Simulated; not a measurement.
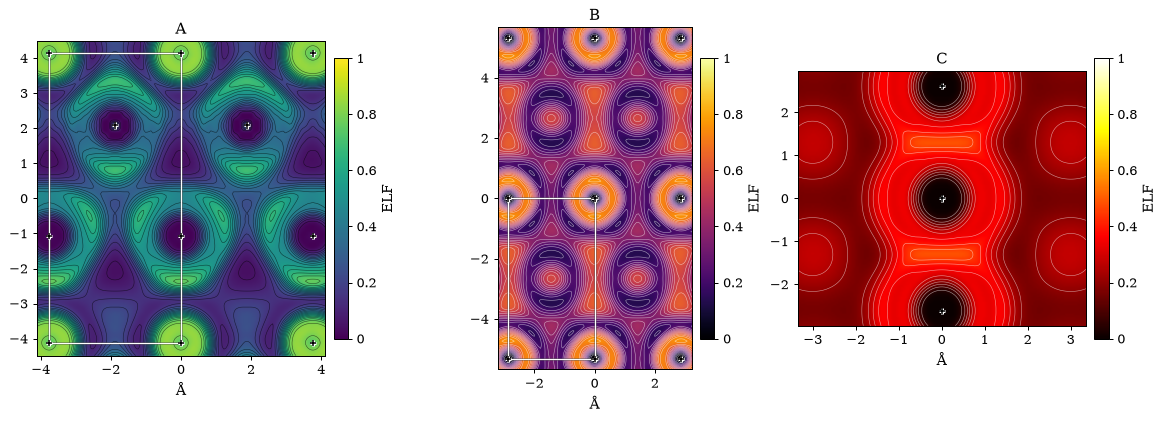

The electron localisation function of 3 systems, each on a plane through atoms (crosses mark nuclei in the plane).

All numbers below come from DFT PBEsol, scalar-relativistic, plane waves, PAW.

System 1: Ta, the (100) plane of the conventional cell. Space group P6₃/mmc; a structure from a database of computed crystals, not necessarily the ambient phase; changed on purpose from its base cell (strain +0.0450 x Voigt [0, 0, 1, 0, 0, 0], atoms carried along); computed pressure about −7 GPa in this cell.

```
Ta
1.0
     2.86694    0.00000    0.00000
    -1.43347    2.48284    0.00000
     0.00000    0.00000    5.32053
Ta
2
Direct
  0.66667 0.33333 0.75000
  0.33333 0.66667 0.25000
```

System 2: HfGeTe, the (100) plane of the conventional cell. Space group P4/nmm; changed on purpose from its base cell (volume × 0.94, shape and atoms relaxed); computed pressure about 7 GPa in this cell.

System 3: Sn, the (010) plane of the conventional cell. Space group R-3m; a cell that goes back to a database of computed crystals (as listed there, or changed since), not necessarily the ambient phase; computed pressure about 8 GPa in this cell.

```yaml
crystal:
  lattice:
    - [4.24756, 0.00000, -4.24756]
    - [-4.24756, 4.24756, 0.00000]
    - [1.50789, 1.50789, 1.50789]
  atoms:
    - { symbol: Sn, position: [0.00000, 0.00000, 0.00000] }
    - { symbol: Sn, position: [0.66667, 0.33333, 0.33333] }
    - { symbol: Sn, position: [0.33333, 0.66667, 0.66667] }
```

Match each panel to its system.

Panel A is system 2, HfGeTe: the plane holds Hf, Ge and Te. Hf–Ge (2.78 Å): the ELF peaks at about 0.60 in the valence shell of Ge, 1.2 Å from its nucleus, and is about 0.40 at the midpoint. Panel B is system 1, Ta: the plane holds Ta. Ta–Ta (2.87 Å): the ELF is about 0.30 at the midpoint. Panel C is system 3, Sn: the plane holds Sn. Sn–Sn (2.61 Å): the ELF is about 0.50 at the midpoint.

Wall-clock times: PBEsol single point (2 runs), 17 to 21 s each; PBEsol fixed-volume relaxation (6 atoms), 2.7 min. They ran on one thread of Arm Neoverse V1. Launch command: `dft run input.yaml --threads 1 --pin off --max-ram 2560MiB --backend cpu --events-out ev --progress --plain --runs-dir out`. The times give a sense of scale, and aren't a controlled comparison. The hosts were shared, and the program was a development build.
